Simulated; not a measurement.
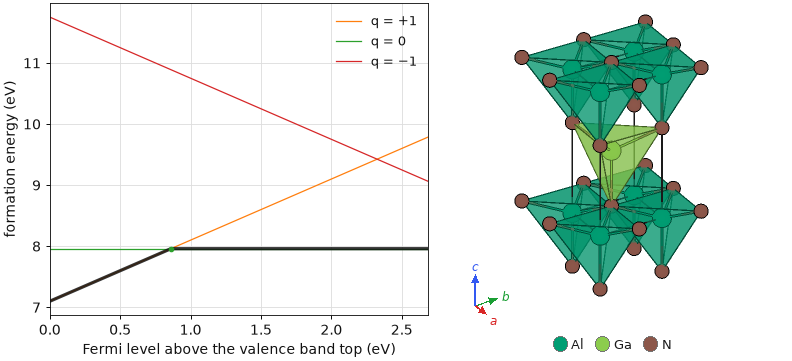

Caption: Formation energy of each charge state against the Fermi level for substitution (removed N, added Sb) in AlGaN₂. The thick line follows the lowest charge state; the axis spans the host's computed gap. The cell is drawn beside the plot.

The stable charge changes at 0.86 eV (+1/0) above the valence band top. Of the charges run, the lowest is +1 at the valence band top, 0 at mid-gap and 0 at the conduction band bottom, 2.69 eV higher. With the Fermi level at mid-gap the formation energy is 8.0 eV against the elements' standard states.

Computed with an electronic-structure code: charge states of a point defect in a periodic supercell, each relaxed, energies over the elements' standard states with the Fermi level at the host's valence band top, point-charge and potential alignment terms added, no band filling term, levels over that top; plane waves with PAW datasets; energies extrapolated to zero smearing. Level: PBE, allowed.

| setting | value |
| --- | --- |
| host atoms in supercell | 36 |
| wave cutoff | 420 eV |
| k mesh | 2×2×2 |
| occupations | Gaussian |
| smearing width | 0.01 eV |
| k shift | (0.5, 0.5, 0.5) (mesh steps) |
| start displacement | 0 Å |
| defect kind | substitution |
| removed element | N |
| added element | Sb |
| defect place | (0.6667, 0.3333, 0.1117) (fraction of the host cell vector) |
| host gap | 2.687 eV |
| static dielectric xx yy zz | (9.31, 9.31, 10.51) |

Cell as given: a = 3.172 Å, b = 3.172 Å, c = 5.143 Å, α = 90.00°, β = 90.00°, γ = 120.00°; 4 atoms.

Caveats: charged cell in a neutralising background; coarse k mesh; fractional moment from partly filled bands; narrow smearing for a metal; potential alignment in doubt; small supercell; symmetry that the supercell leaves at the site kept.

Wall time of the runs with 36 atoms in the input: PBE single point, 8.2 s on 4 threads of Arm Neoverse V1; PBE relaxation (3 runs), 51 to 73 s each on 4 threads of Arm Neoverse V2. Launch command: `dft run input.yaml --threads 4 --pin off --max-ram 6144MiB --backend cpu --events-out ev --progress --plain --runs-dir out`. Each time covers all that its run computed. The machines were shared, so the times are rough. The program was a development build.
